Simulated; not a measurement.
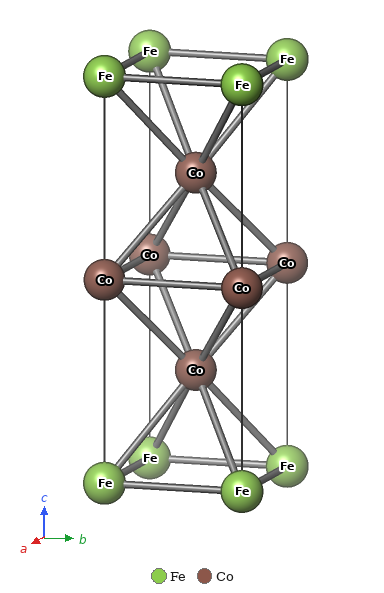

Drawn in the ball-and-stick manner and seen slightly off an axis. The parallelepiped is the conventional unit cell. Cell: a = 2.50 Å, b = 2.50 Å, c = 7.14 Å, α = 90.00°, β = 90.00°, γ = 90.00°.

Origin of the cell: a structure listed in the Materials Project. Earlier steps of the study may have refined or changed the cell and positions. It was run through an electronic-structure code as a DFT input.

**Describe the arrangement of the atoms.**

The stoichiometry is FeCo3. The atoms follow space group P4/mmm (No. 123); the Bravais lattice is primitive tetragonal. In the cell are 1 Fe, 3 Co, which makes 1 formula unit. Fe is surrounded by eight Co and four Fe in a cuboctahedral arrangement (about 2.5 Å to Co, 2.5 Å to Fe). Co takes two kinds of site: 2h with eight Co and four Fe in a cuboctahedral arrangement (about 2.5 Å to Co, 2.5 Å to Fe); 1b with twelve Co in a cuboctahedral arrangement at about 2.5 Å. The bonds build a three-dimensional framework.

Computational set-up: DFT LDA, scalar-relativistic, plane waves, PAW, a cutoff energy of 420 eV, k-mesh 16×16×6, Gaussian smearing of 0.1 eV, collinear spins.

**Which atoms carry magnetic moments in this run, and how do they order?**

The state reached is ferromagnetic. Sizes: Fe 2.5 μB and Co 1.6 to 1.7 μB; net moment 7.3 μB in the run's cell of 4 atoms.

**What does the calculation say: metal or gapped?**

No gap: in this calculation bands cross the Fermi level.

**What does a Bader analysis give?**

Fe +0.13 e; Co -0.06 to 0.00 e.

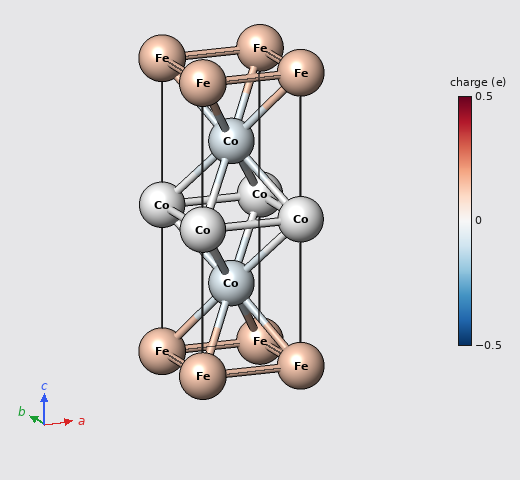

The atoms coloured by those charges. The run's cell of 4 atoms is drawn.

**Has the structure come to rest?**

No. All forces vanish to within 0.01 eV/Å. The pressure is -18.0 GPa, so the cell would contract.
